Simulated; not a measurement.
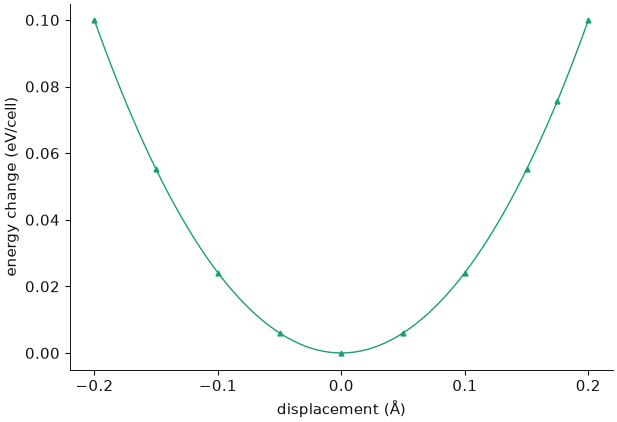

The figure shows the energy change against displacement for AlCu, space group Pm-3m (No. 221).

Starting cell:
```xyz
2
Lattice="2.9568 0.0000 0.0000 0.0000 2.9568 0.0000 0.0000 0.0000 2.9568" Properties=species:S:1:pos:R:3 pbc="T T T"
Al    0.0000    0.0000    0.0000
Cu    1.4784    1.4784    1.4784
```

How it was computed, with an electronic-structure code: all atoms of one element of a crystal moved along a line, all else fixed, by plane-wave density functional theory with PAW datasets, free energies less that of the undisturbed cell, pressure positive in compression; scalar-relativistic. Level: r2SCAN, no spin polarisation.

- wave cutoff: 500 eV
- k mesh: 20×20×20
- occupations: Gaussian
- smearing width: 0.15 eV
- k shift: (0, 0, 0) (mesh steps)
- start: relaxed
- moved element: Al
- direction: (0.5774, 0.5774, 0.5774) (Cartesian unit vector)

The points at displacement −0.15, −0.05, 0.1 and 0.2 follow from computed ones by symmetry.

From this curve and the settings, what does the calculation give for the force along the direction (sum over moved atoms) and pressure at the same points?

The force along the direction (sum over moved atoms) falls from 1.04 eV/Å at displacement −0.200 Å to −1.04 eV/Å at 0.200 Å, and changes sign near 0.000 Å. The pressure goes from 2.176 GPa at displacement −0.200 Å to 2.176 GPa at 0.200 Å, not monotonically, with a low of 0.019 GPa at 0.000 Å.

```tsv
displacement (Å)	force along the direction (sum over moved atoms) (eV/Å)	pressure (GPa)
-0.200	1.04	2.176
-0.150	0.75	1.224
-0.100	0.49	0.552
-0.050	0.24	0.151
0.000	0.00	0.019
0.050	-0.24	0.151
0.100	-0.49	0.552
0.150	-0.75	1.224
0.175	-0.89	1.665
0.200	-1.04	2.176
```

Run times: 6 of the runs behind this (r2SCAN single point; inputs of 2 atoms) took 24 s to 1.8 min of wall time each (median 98 s), on one thread of Intel Xeon at 2.5 GHz (Skylake/Cascade Lake). Launch command: `dft run input.yaml --threads 1 --pin off --max-ram 2560MiB --backend cpu --events-out ev --progress --plain --runs-dir out`. The hosts were shared, and the program was a development build.
